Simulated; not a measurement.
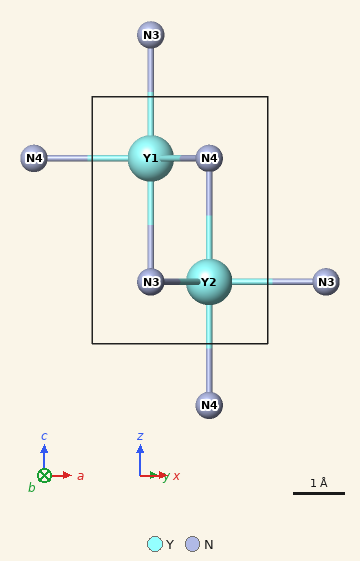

Energy scan for crystalline YN (P6_3/mmc), in which the ratio of the cell's length along z to its lengths across, counted as 1 for the reference, is changed at fixed volume (a c/a path), with the atoms kept at their fractional coordinates. x, y and z are the Cartesian axes of the input. The picture shows the reference cell. Style: ball-and-stick. Shown: the cell of the calculation, repeated 1 × 2 × 1 with one cell outlined, along the b axis.

All numbers below come from DFT r2SCAN, scalar-relativistic, plane waves, PAW. Set-up: plane-wave cutoff 500 eV; k-point mesh 12 × 12 × 8; occupations gaussian; smearing width 0.05 eV; no spin polarisation. Energies (free energies at the smearing named) are counted from the cell as listed in its source, which wasn't relaxed.

The input:
```yaml
crystal:
  lattice:
    - [4.0398704122, 0.0, 0.0]
    - [-2.0199352061, 3.498630405, 0.0]
    - [0.0, 0.0, 4.929834]
  atoms:
    - { symbol: "Y", position: [0.3333333333, 0.6666666667, 0.75] }
    - { symbol: "Y", position: [0.6666666667, 0.3333333333, 0.25] }
    - { symbol: "N", position: [0.3333333333, 0.6666666667, 0.25] }
    - { symbol: "N", position: [0.6666666667, 0.3333333333, 0.75] }
basis:
  ecutwfc: 500
kpoints:
  mp_grid: { grid: [12, 12, 8] }
hamiltonian:
  xc: r2scan
scf:
  occupations: { method: gaussian, width: 0.05 }
output:
  forces: true
  stress: true
  eigenvalues: true
```

Launched with:
```bash
dft run input.yaml --threads 1 --pin off --max-ram 1536MiB --backend cpu --events-out ev --progress --plain --runs-dir out
```

What energies does the calculation give (the relative ratio: 0.85, 0.92, 1.00, 1.10, 1.20)?

```tsv
axial ratio over its reference value	E − E(ref) (meV/atom)
0.85	229.0
0.92	52.2
1.00	0.0
1.10	56.6
1.20	193.5
```

Of the computed points the lowest is at the relative ratio 1.00, 0.0 meV/atom. The end points stand at 229.0 meV/atom (0.85) and 193.5 meV/atom (1.20). The unrelaxed reference is under a pressure of −2.1 GPa. The distortion keeps the space group P6_3/mmc. At the relative ratio 1.20 the cell of the drawing goes a 4.040 → 3.802 Å, b 4.040 → 3.802 Å, c 4.930 → 5.567 Å.

As a plot:

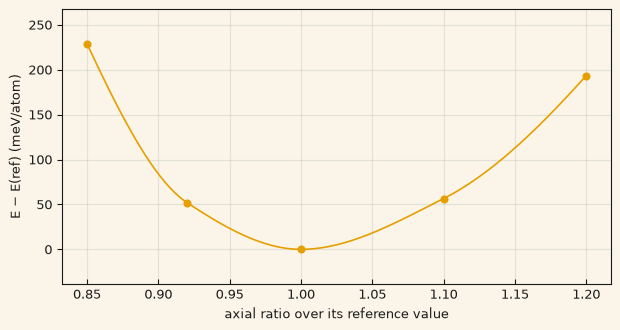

Cost: 5 of the runs behind this (r2SCAN single point; inputs of 4 atoms) took 30 to 33 s of wall time each (median 33 s), on one thread of Arm Neoverse N1. The hosts were shared, and the program was a development build.
